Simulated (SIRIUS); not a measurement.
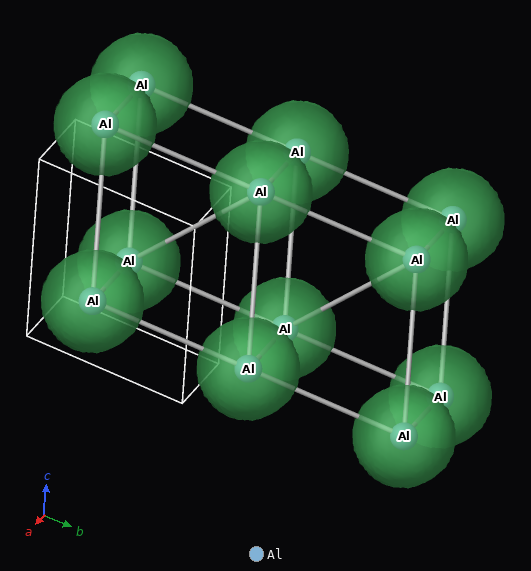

*Al. Isosurface of the electron density at 0.3 e/Å³ (green), seen slightly off an axis. Sticks mark near contacts.*

Space group P-1; a cell that goes back to a database of computed crystals (as listed there, or changed since), not necessarily the ambient phase.

All numbers below come from SIRIUS, Kohn-Sham DFT of a periodic cell, PBE, all-electron FP-LAPW.

The calculation treats all electrons.

> How is the density connected at this value?

At this value the density breaks into separate islands. It bridges none of the near contacts. It is pinched off along the sampled Al–Al (2.69 Å), Al–Al (2.75 Å) and Al–Al (2.81 Å) contacts. On the grid the lowest density along these lines, outside the cores, is 0.24 e/Å³ (Al–Al, 2.69 Å), 0.22 e/Å³ (Al–Al, 2.75 Å) and 0.2 e/Å³ (Al–Al, 2.81 Å).

Cost: a run of the PBE single point behind this took 43 s of wall time on one thread of Arm Neoverse V2. The host was shared, so the time is rough.
